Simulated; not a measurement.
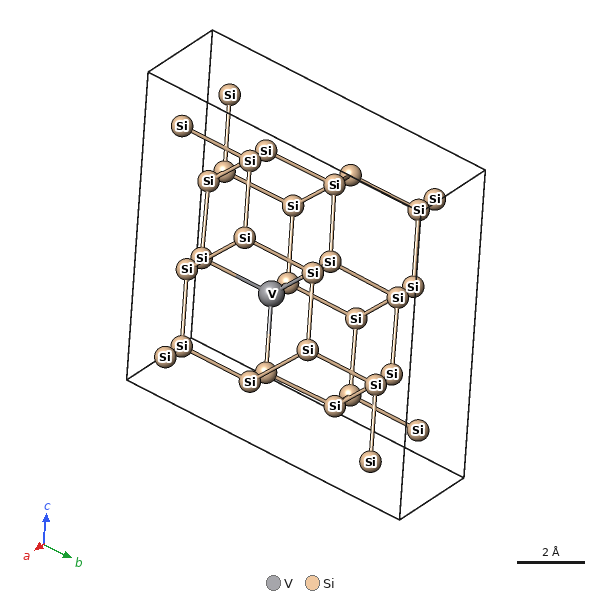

This ball-and-stick model is shown slightly off an axis. The supercell is outlined; an atom on or near a face, edge or corner is repeated at each equivalent position. The host is Si, in a cell of 32 sites, and the cell is neutral.

### How does this supercell depart from the perfect host?

Vanadium on a silicon site (a substitutional impurity). It is bonded to four Si in a tetrahedral arrangement at about 2.4 Å.

Results below were computed with DFT PBEsol, scalar-relativistic, plane waves, PAW; the settings were a basis cut at 420 eV, 2×2×2 k-mesh, Gaussian smearing of 0.02 eV, collinear spins.

### Does the defect carry a magnetic moment?

Yes, a net moment of 1.0 μB per cell in this solution, though bands are partly filled on the k-mesh, so it needn't be a moment of the defect.

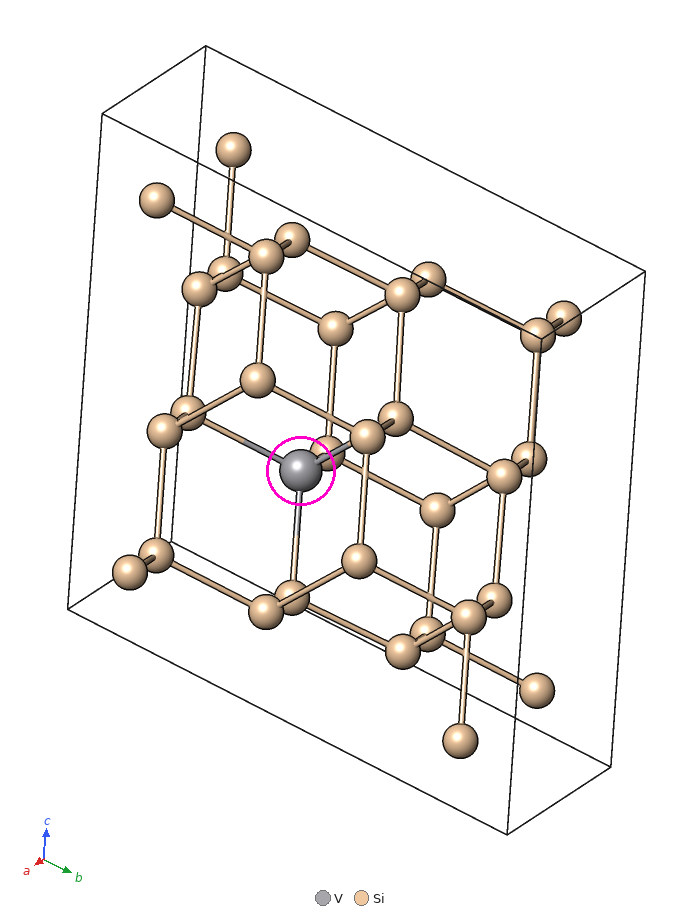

The same cell with a ring at the defect's site.

The atoms were relaxed in the host's cell with DFT PBEsol, scalar-relativistic, plane waves, PAW.

The PBEsol relaxation behind this (32 atoms in its input) took 22 s of wall time on 8 threads of AMD EPYC 7B13 (Zen 3), with a peak memory of 1.7 GiB. The machine was shared, so the time is rough. The program was a development build.
